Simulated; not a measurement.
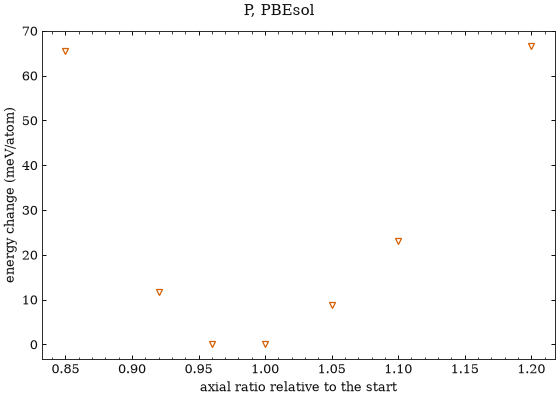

**Figure.** Energy change against relative axial ratio for P, space group R-3m (No. 166).

The energy change is 65.44 meV/atom at relative axial ratio 0.85 and 66.70 meV/atom at 1.20; the lowest computed point is at relative axial ratio 1.00 (0.00 meV/atom).

How it was computed, with an electronic-structure code: deformation of a crystal at fixed volume, lengths along the axis scaled against those across it, fractional coordinates fixed, by plane-wave density functional theory with PAW datasets, free energies less that of the undisturbed cell; scalar-relativistic. Level: PBEsol, no spin polarisation.

```csv
setting,value
wave cutoff,420 eV
k mesh,18×18×18
occupations,Gaussian
smearing width,0.15 eV
k shift,"(0, 0, 0) (mesh steps)"
start,as given
path,axial
axis direction,"(0, 0, 1) (Cartesian unit vector)"
```

Structure:
```yaml
crystal:
  lattice:
    - [1.72573, 0.99635, 3.12968]
    - [-1.72573, 0.99635, 3.12968]
    - [0.00000, -1.99270, 3.12968]
  atoms:
    - { symbol: P, position: [0.22708, 0.22708, 0.22708] }
    - { symbol: P, position: [0.77292, 0.77292, 0.77292] }
```

Caveats: reference crystal is not relaxed; the atomic fractions, and in a volume scan the shape, are frozen while scaling, which makes layered, chain and framework solids too stiff.

Cost: 7 of the runs behind this (PBEsol single point; inputs of 2 atoms) took 3.9 to 6.1 s of wall time each (median 4.2 s), on one thread of AMD EPYC 9R45 (Zen 5). Launch command: `dft run input.yaml --threads 1 --pin off --max-ram 2560MiB --backend cpu --events-out ev --progress --plain --runs-dir out`. The hosts were shared with other jobs. The program was a development build.
